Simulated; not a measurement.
The coordinates of a crystal:

```cif
data_structure
_symmetry_space_group_name_H-M 'P 1'
_symmetry_Int_Tables_number 1
_cell_length_a 2.4455
_cell_length_b 4.2335
_cell_length_c 6.7353
_cell_angle_alpha 90.000
_cell_angle_beta 90.000
_cell_angle_gamma 90.000
_cell_volume 69.73
loop_
_atom_site_label
_atom_site_type_symbol
_atom_site_fract_x
_atom_site_fract_y
_atom_site_fract_z
_atom_site_occupancy
C1 C 0.50000 0.66670 0.50000 1
C2 C 0.00000 0.83330 0.50000 1
C3 C 0.50000 0.16670 0.00000 1
C4 C 0.00000 0.33330 0.00000 1
C5 C 0.00000 0.66670 0.00000 1
C6 C 0.50000 0.83330 0.00000 1
C7 C 0.00000 0.16670 0.50000 1
C8 C 0.50000 0.33330 0.50000 1
```

Q: Give a crystallographic description of this input.

A: The element is carbon. It belongs to space group Fmmm (No. 69) and has a face-centred orthorhombic lattice. The cell holds eight atoms. The C atoms are each bonded to three C in a trigonal planar arrangement at 1.41 Å. The contacts within bonding distance build C layers parallel to (001).

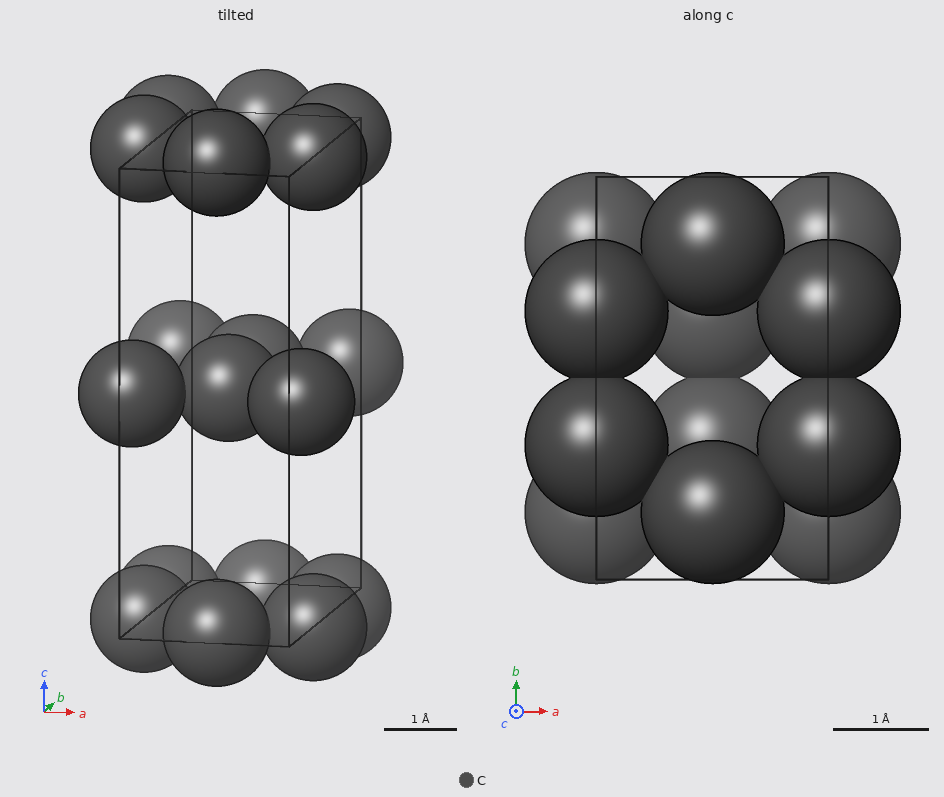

The figure gives a space-filling picture of the atoms, viewed slightly off an axis and along the c axis. Thin lines show the conventional unit cell, with boundary atoms drawn in all their periodic places.

The cell started as a structure listed in the Materials Project. This is the structure after a relaxation with the program, DFT LDA, scalar-relativistic, plane waves, PAW.

Run time: a run of the LDA cell relaxation behind this (4 atoms in its input) took 2.2 min of wall time on one thread of AMD EPYC 7R43 (Zen 3), with a peak memory of 0.49 GiB. Command: `dft run input.yaml --threads 1 --pin off --max-ram 2560MiB --backend cpu --events-out ev --progress --plain --runs-dir out`. The host was shared with other jobs. The program was a development build.
